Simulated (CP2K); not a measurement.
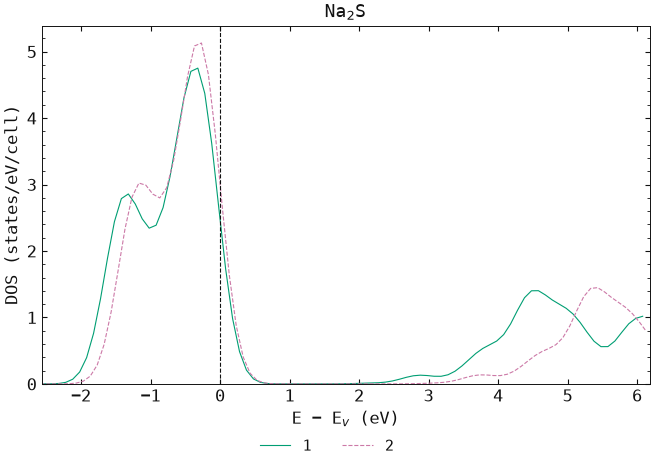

Total densities of states of antifluorite-type Na2S, space group Fm-3m, 3 atoms in the primitive cell (cubic a = 6.547 Å), by two methods on the same cell. The DOS curves are built from the levels of the k mesh with Gaussians 0.55 eV wide, which also blur the band edges; ripples of that width can come from the mesh. Each is counted from its own valence-band top.

Which curve is which? The methods: TB-mBJ, LDA.

Answer. 1 is LDA; 2 is TB-mBJ. LDA gives a gap of 2.16 eV and TB-mBJ gives a gap of 3.13 eV.

Settings. LDA: GTH_POTENTIALS S GTH-PADE-q6, Na GTH-PADE-q9; TZVP-MOLOPT-PBE-GTH basis, no spin polarisation, no spin-orbit coupling, 7×7×7 k mesh, Fermi-Dirac smearing of 0.05 eV (CP2K). TB-mBJ: POTENTIAL_UZH S GTH-PBE-q6, Na GTH-PBE-q9; TZVP-MOLOPT-PBE-GTH basis, no spin polarisation, no spin-orbit coupling, 7×7×7 k mesh, Fermi-Dirac smearing of 0.01 eV (CP2K 2026.2).

Gaps are the smallest over all k points computed. The basis of atomic orbitals isn't converged, which shifts gaps and empty levels. LDA, GGA and most meta-GGA functionals understate gaps. TB-mBJ: this is a model potential without an energy functional, so only levels have meaning. TB-mBJ: the potentials were made for another functional.

Wall-clock times with 3 atoms in the input: LDA band structure, 32 s; TB-mBJ band structure, 2.5 min. They ran on one thread of Arm Neoverse V2. Launch command: `OMP_NUM_THREADS=1 cp2k.psmp -i na2s_bands.inp -o na2s_bands.out`. The times give a sense of scale, and aren't a controlled comparison. The hosts were shared, so the times are rough.
